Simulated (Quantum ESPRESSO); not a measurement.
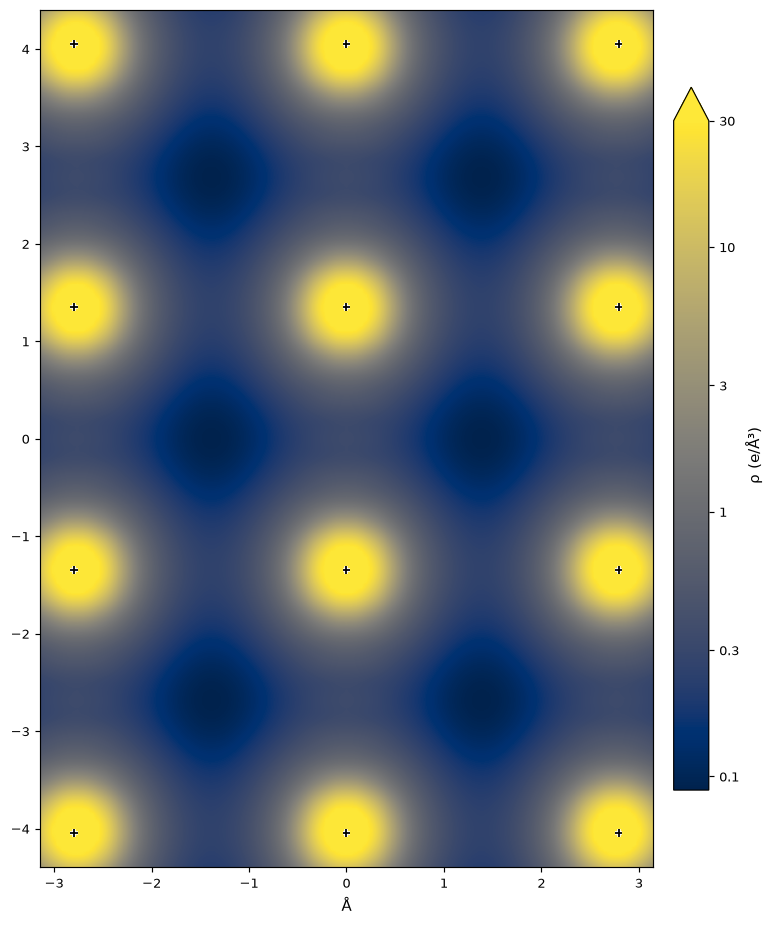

The valence charge density (pseudo) on a plane through atoms (crosses mark nuclei in the plane).

Theory: Kohn-Sham DFT of a periodic cell, PBEsol, GBRV 1.5 PBEsol in Quantum ESPRESSO 7.5.

Candidates:
A. Cu$_{3}$Pt, a = 3.71 Å, b = 3.71 Å, c = 3.71 Å, α = 90.00°, β = 90.00°, γ = 90.00°. Space group Pm-3m; computed pressure about −6 GPa in this cell.
B. Mg, a = 3.18 Å, b = 3.18 Å, c = 10.32 Å, α = 90.00°, β = 90.00°, γ = 120.00°. Space group P6₃/mmc; a cell that goes back to a database of computed crystals (as listed there, or changed since), not necessarily the ambient phase.
C. Ge, a = 2.79 Å, b = 5.20 Å, c = 2.70 Å, α = 90.00°, β = 90.00°, γ = 90.00°. Space group Cmmm; a cell that goes back to a database of computed crystals (as listed there, or changed since), not necessarily the ambient phase; computed pressure about −4 GPa in this cell.

Question: Which candidate gave the map?

Answer: Candidate C: Ge on the (010) plane of the conventional cell, which holds Ge. Ge–Ge (2.70 Å): ρ is about 0.34 e/Å³ halfway. Ge–Ge (2.79 Å): ρ is about 0.26 e/Å³ halfway.

Cost: 3 timed runs behind this (PBEsol single point) took 14 to 41 s of wall time each, on 2 MPI ranks of Arm Neoverse V1. The hosts were shared with other jobs, which can slow a run.
